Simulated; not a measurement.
**Run report: Ru, single-point calculation (part 2 of 2)**

Continued. System: Ru (slab, 16 atoms in the cell). Method: DFT PBE+D3(BJ), scalar-relativistic, plane waves, PAW, no spin polarisation; cutoff 420 eV, 4×4×1 k-mesh, Gaussian smearing of 0.1 eV. The structure derives from an entry of the Crystallography Open Database. It belongs to a series of runs on one base structure; here: the slab at its places in the relaxed adsorbed structure.

Geometry of the input (Å; fractional positions):
```
5.3952  0.0000  0.0000
-2.6976  4.6724  0.0000
0.0000  0.0000  24.3987
Ru 0.3333  0.1667  0.3279
Ru 0.3333  0.6667  0.3279
Ru 0.8333  0.1667  0.3279
Ru 0.8333  0.6667  0.3279
Ru 0.1667  0.3333  0.4153
Ru 0.1667  0.8333  0.4153
Ru 0.6667  0.3333  0.4153
Ru 0.6667  0.8333  0.4153
Ru 0.3331  0.1663  0.5024
Ru 0.3336  0.6667  0.5034
Ru 0.8329  0.1660  0.5034
Ru 0.8329  0.6667  0.5034
Ru 0.1667  0.3325  0.5873
Ru 0.1667  0.8337  0.5872
Ru 0.6656  0.3326  0.5873
Ru 0.6662  0.8330  0.5896
```

Output, continued
```
  k-point 1: bands = ["-68.1021", "-68.0027", "-67.9842", "-67.9816", "-67.9762", "-67.9183", "-67.9067", "-67.9036", "-67.5830", "-67.5213", "-67.5155", "-67.5043", "-67.4717", "-67.4478", "-67.4331", "-67.4314", "-38.4701", "-38.4635", "-38.4473", "-38.4149", "-38.3933", "-38.3833", "-38.3624", "-38.1374", "-38.1213", "-38.1188", "-38.0463", "-38.0181", "-38.0124", "-37.9616", "-37.9246", "-37.9222", "-37.8566", "-37.8190", "-37.8169", "-37.7684", "-37.7236", "-37.7224", "-37.7099", "-37.7070", "-37.7031", "-37.7029", "-37.6398", "-37.6358", "-37.6221", "-37.5874", "-37.4789", "-37.4729", "-37.4636", "-37.4472", "-37.4113", "-37.4107", "-37.4096", "-37.3832", "-37.3756", "-37.3610", "-37.3160", "-37.3147", "-37.2875", "-37.2433", "-37.2327", "-37.1899", "-37.1673", "-37.1102", "-1.8951", "-0.8681", "-0.7549", "-0.6807", "-0.6521", "-0.6345", "-0.5854", "-0.5778", "-0.4488", "-0.4003", "-0.3840", "-0.3738", "0.0229", "0.2392", "0.4657", "0.4676", "0.6820", "0.7079", "0.7143", "0.8035", "0.8252", "0.8263", "1.4127", "1.4977", "1.5003", "1.7161", "1.9357", "2.0631", "2.0683", "2.0758", "2.4704", "2.5246", "2.5404", "2.5530", "2.6411", "2.6717", "2.7585", "2.7628", "3.0001", "3.0153", "3.1354", "3.2984", "3.3376", "3.3844", "3.4766", "3.4775", "3.5200", "3.5396", "3.6594", "3.8865", "3.8892", "3.9054", "4.2553", "4.3790", "4.4126", "4.4169", "4.5705", "4.7687", "4.8028", "4.8393", "5.0954", "5.1716", "5.1848", "5.2029", "5.5646", "5.7636", "5.7932", "5.7974", "5.8649", "5.9013", "5.9501", "5.9620", "6.1290", "6.2281", "6.3175", "6.3285", "6.3350", "6.3617", "6.4684", "6.4824", "6.5952", "6.6050", "6.8541", "6.8618", "6.8812", "7.3409", "8.1118", "8.6249", "8.8451", "8.8475"]
  k-point 2: bands = ["-68.0574", "-68.0487", "-67.9826", "-67.9763", "-67.9516", "-67.9492", "-67.9066", "-67.9037", "-67.5548", "-67.5415", "-67.5043", "-67.4856", "-67.4836", "-67.4741", "-67.4332", "-67.4314", "-38.3822", "-38.3691", "-38.3677", "-38.3485", "-38.3292", "-38.3230", "-38.1898", "-38.1790", "-38.1578", "-38.1466", "-38.0044", "-37.9984", "-37.9968", "-37.9846", "-37.9331", "-37.9314", "-37.9092", "-37.9083", "-37.8621", "-37.8566", "-37.7890", "-37.7746", "-37.6712", "-37.6711", "-37.6485", "-37.6437", "-37.6006", "-37.5953", "-37.5304", "-37.5183", "-37.4850", "-37.4674", "-37.4667", "-37.4641", "-37.4425", "-37.4371", "-37.4251", "-37.4207", "-37.4121", "-37.4078", "-37.3845", "-37.3840", "-37.3671", "-37.3646", "-37.2354", "-37.2206", "-37.1743", "-37.1692", "-0.8584", "-0.8489", "-0.2272", "-0.2155", "-0.1804", "-0.1786", "0.0089", "0.0343", "0.0460", "0.0531", "0.4602", "0.4681", "0.6048", "0.6175", "0.6320", "0.6428", "0.8996", "0.9002", "0.9676", "0.9953", "1.2595", "1.2889", "1.4100", "1.4337", "1.5783", "1.5808", "1.7107", "1.7282", "1.9797", "1.9867", "2.2744", "2.2787", "2.3017", "2.3425", "2.5687", "2.5950", "2.8619", "2.8973", "2.9634", "3.0453", "3.0727", "3.0937", "3.1259", "3.1744", "3.2265", "3.2390", "3.2726", "3.2862", "3.3617", "3.4039", "3.4462", "3.4633", "3.4854", "3.4927", "3.5069", "3.5199", "4.1091", "4.1209", "4.4321", "4.4464", "4.5272", "4.5361", "4.5613", "4.5837", "5.0632", "5.0845", "5.1319", "5.1563", "5.1873", "5.1899", "5.2966", "5.3227", "5.4919", "5.4956", "6.0861", "6.1036", "6.1303", "6.1434", "6.6581", "6.6786", "6.6856", "6.6929", "6.7403", "6.7595", "6.8392", "6.8473", "8.9650", "8.9664", "9.1520", "9.1538"]
  k-point 9: bands = ["-68.0574", "-68.0487", "-67.9826", "-67.9764", "-67.9516", "-67.9491", "-67.9067", "-67.9037", "-67.5550", "-67.5412", "-67.5045", "-67.4856", "-67.4836", "-67.4740", "-67.4332", "-67.4314", "-38.3825", "-38.3689", "-38.3678", "-38.3486", "-38.3294", "-38.3231", "-38.1901", "-38.1786", "-38.1574", "-38.1460", "-38.0047", "-37.9984", "-37.9970", "-37.9846", "-37.9330", "-37.9313", "-37.9093", "-37.9084", "-37.8622", "-37.8566", "-37.7891", "-37.7746", "-37.6712", "-37.6711", "-37.6485", "-37.6435", "-37.6008", "-37.5955", "-37.5304", "-37.5184", "-37.4851", "-37.4673", "-37.4666", "-37.4640", "-37.4425", "-37.4370", "-37.4250", "-37.4208", "-37.4121", "-37.4077", "-37.3844", "-37.3840", "-37.3671", "-37.3646", "-37.2355", "-37.2205", "-37.1744", "-37.1692", "-0.8585", "-0.8490", "-0.2267", "-0.2159", "-0.1806", "-0.1790", "0.0089", "0.0349", "0.0456", "0.0529", "0.4607", "0.4681", "0.6049", "0.6178", "0.6319", "0.6428", "0.8991", "0.9006", "0.9674", "0.9955", "1.2592", "1.2889", "1.4105", "1.4339", "1.5777", "1.5804", "1.7105", "1.7285", "1.9805", "1.9869", "2.2738", "2.2786", "2.3017", "2.3434", "2.5680", "2.5941", "2.8613", "2.8971", "2.9627", "3.0460", "3.0728", "3.0938", "3.1259", "3.1748", "3.2262", "3.2392", "3.2725", "3.2865", "3.3617", "3.4042", "3.4457", "3.4648", "3.4855", "3.4930", "3.5067", "3.5202", "4.1084", "4.1214", "4.4318", "4.4464", "4.5273", "4.5356", "4.5613", "4.5841", "5.0633", "5.0843", "5.1325", "5.1571", "5.1879", "5.1898", "5.2965", "5.3230", "5.4918", "5.4955", "6.0857", "6.1030", "6.1298", "6.1433", "6.6583", "6.6791", "6.6862", "6.6933", "6.7393", "6.7584", "6.8386", "6.8473", "8.9652", "8.9668", "9.1521", "9.1538"]
```

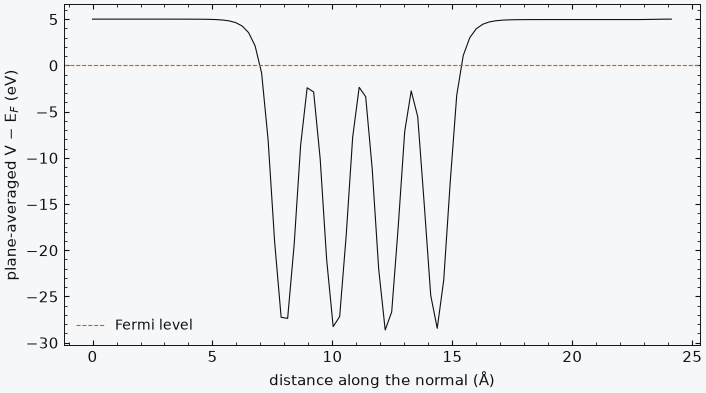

Figure 1. Plane average of the electrostatic potential energy of an electron across the cell, from the Fermi level. The vacuum level lies 4.96 eV above the Fermi level on the upper side and 5.01 eV on the lower.

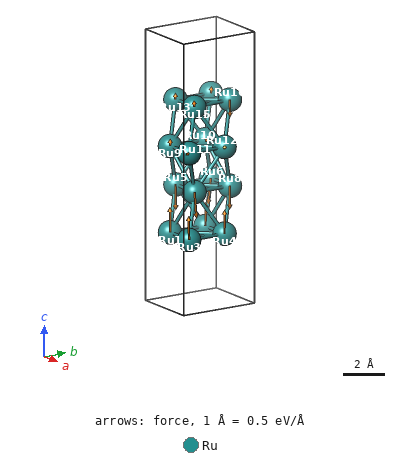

Figure 2. Forces on the atoms as orange arrows (ball-and-stick view of the cell of the calculation, with the vacuum cut short, seen slightly off an axis; atoms are numbered from 1 in the order of the input). The largest act on Ru5, Ru6, Ru7 (0.66 eV/Å); Ru1 (0.63 eV/Å); Ru2, Ru3, Ru4 (0.60 eV/Å); Ru8 (0.59 eV/Å), among others. The geometry is not a stationary point of this energy.

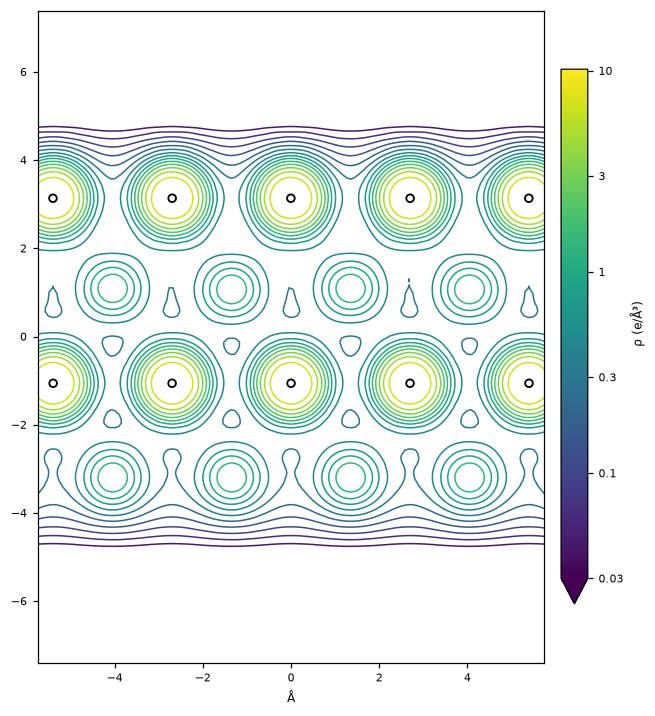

Figure 3. Valence electron density on the (100) plane of the calculation cell, a cut from vacuum to vacuum. Circles mark the nuclei in the plane (Ru). The section cuts through Ru sites. Ru–Ru (2.69 Å): the density is about 0.4 e/Å³ at the midpoint. The density dies away to nearly zero in the vacuum. The plotted fields are those of the smooth pseudo-waves, so they aren't physical inside the PAW spheres.

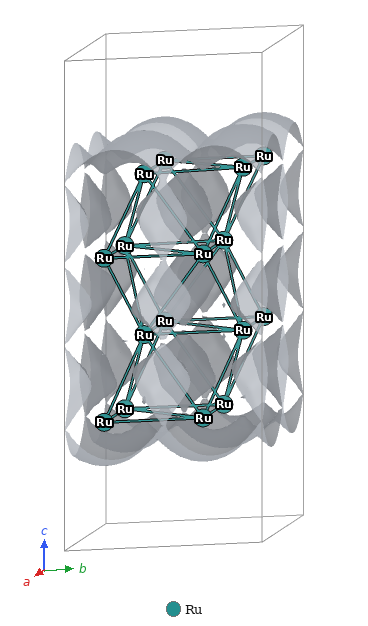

Figure 4. Isosurface of the valence pseudo-density at 0.3 e/Å³ (grey), seen slightly off an axis. Sticks mark near contacts. At this value the density is joined into sheets; it holds about 95 % of the electrons treated as valence (semicore included). On the grid the lowest density along these lines, outside the cores, is 0.5 e/Å³ (Ru–Ru, 2.57 Å), 0.46 e/Å³ (Ru–Ru, 2.62 Å) and 0.4 e/Å³ (Ru–Ru, 2.69 Å).

Timing: the PBE+D3(BJ) single point behind this (16 atoms in its input) took 10 s of wall time on 8 threads of Intel Xeon Platinum 8259CL (Skylake/Cascade Lake), with a peak memory of 3.3 GiB. Launch command: `dft run input.yaml --threads 8 --pin off --max-ram 20480MiB --backend cpu --events-out ev --progress --plain --runs-dir out`. The host was shared, and the program was a development build.
